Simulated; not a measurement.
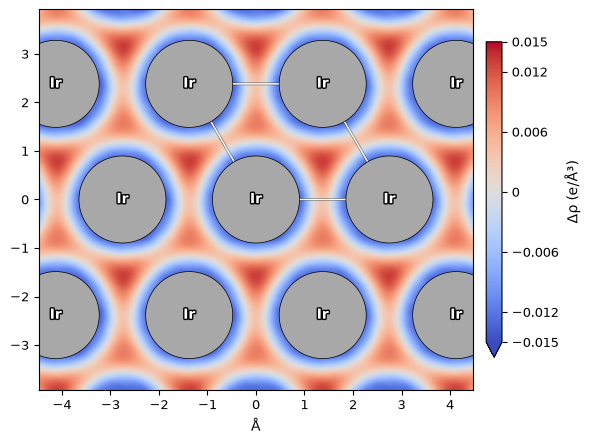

Ir. Difference of the valence pseudo-densities of two functionals at the same geometry, on the (001) plane of the calculation cell: RPBE less BLYP.

Space group P6₃/mmc; a cell that goes back to a database of computed crystals (as listed there, or changed since), not necessarily the ambient phase.

Both computed with an electronic-structure code (plane waves, PAW), on the same k-point mesh. Grey discs cover the atomic cores.

Where does the change of functional move the electrons?

Against BLYP, RPBE gives less density around Ir (−0.007 e/Å³ on average at 1.0 Å from the nucleus).

Timing: of two timed runs behind this (inputs of 2 atoms), the shorter needed 2.3 s of wall time and the longer 2.4 s, on 2 threads of Arm Neoverse V1. The hosts were shared with other jobs. The program was a development build.
